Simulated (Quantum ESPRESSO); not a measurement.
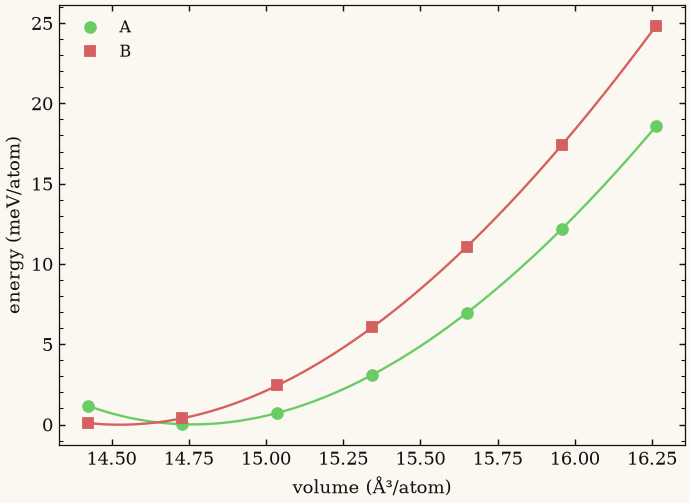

The figure compares two calculations of the energy against volume, each curve from its own zero. The first is for Li₂S, space group Fm-3m (No. 225).

The cell holds 3 atoms.

Computed with Quantum ESPRESSO 7.5: plane-wave DFT, no spin polarisation; energies at scaled volumes of the given cell, shape and fractions fixed, counted from the fit's minimum, third-order Birch-Murnaghan fit. Level: PBE with D3.

- k mesh: 8×8×8
- occupations: Fermi–Dirac
- smearing width: 0.05 eV
- potentials: PseudoDojo 0.4.1 SR PBE standard
- wave cutoff: 1007 eV
- density cutoff: 4027 eV

In the second, the level changes from PBE with D3 to PBE with D3(BJ).

Which of A and B is the second calculation, and what did the change do?

Answer. B. The equilibrium volume falls from 14.76 to 14.53 Å³/atom (−1.6 %) and the bulk modulus hardly changes (46.0 and 46.1 GPa).

V0 and the bulk modulus come from third-order Birch–Murnaghan fits.

Time and hardware: 15 timed runs behind this (inputs of 3 atoms) took 11 to 76 s of wall time each (median 11 s), on one thread of Intel Xeon 6985P-C (Granite Rapids). The hosts were shared with other jobs, which can slow a run.
